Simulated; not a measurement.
```
CELL_PARAMETERS angstrom
2.90211 0.00000 0.00000
-1.45105 2.51330 0.00000
0.00000 0.00000 7.46318
ATOMIC_POSITIONS crystal
Re 0.33333 0.66667 0.25000
Re 0.66667 0.33333 0.75000
B 0.33333 0.66667 0.54796
B 0.66667 0.33333 0.04796
B 0.33333 0.66667 0.95204
B 0.66667 0.33333 0.45204
```

Space group P6₃/mmc; computed without spin polarisation.

Method: DFT r2SCAN, scalar-relativistic, plane waves, PAW.

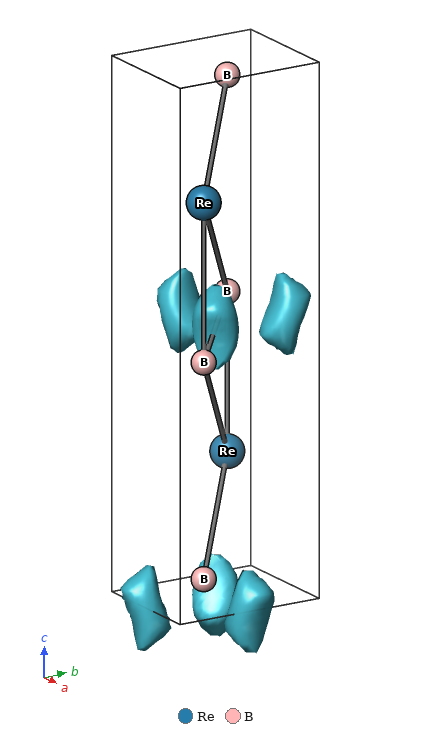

ReB₂. Isosurface of the ELF at 0.75 (cyan), seen slightly off an axis. Core shells and regions of very low density are left out. Sticks mark near contacts.

Question: Where are the electrons localised?

Answer: At this value the surface marks out six regions between bonded B–B atoms, counted in one cell of 6 atoms. Regions shared between cells count once. Along the contacts the grid gives the following. B–B (1.82 Å): the ELF peaks at about 0.85 between the atoms. Re–B (2.22 Å): the ELF peaks at about 0.65 in the valence shell of B, 0.7 Å from its nucleus, and is about 0.25 at the midpoint.

Question: Does the calculation give a band gap?

Answer: It has no gap at the Fermi level in this calculation.

Run time: a run of the r2SCAN cell relaxation behind this (6 atoms in its input) needed 38 s of wall time on 2 threads of Arm Neoverse V2, with a peak memory of 0.61 GiB. Command: `dft run input.yaml --threads 2 --pin off --max-ram 5120MiB --backend cpu --events-out ev --progress --plain --runs-dir out`. The host was shared, and the program was a development build.
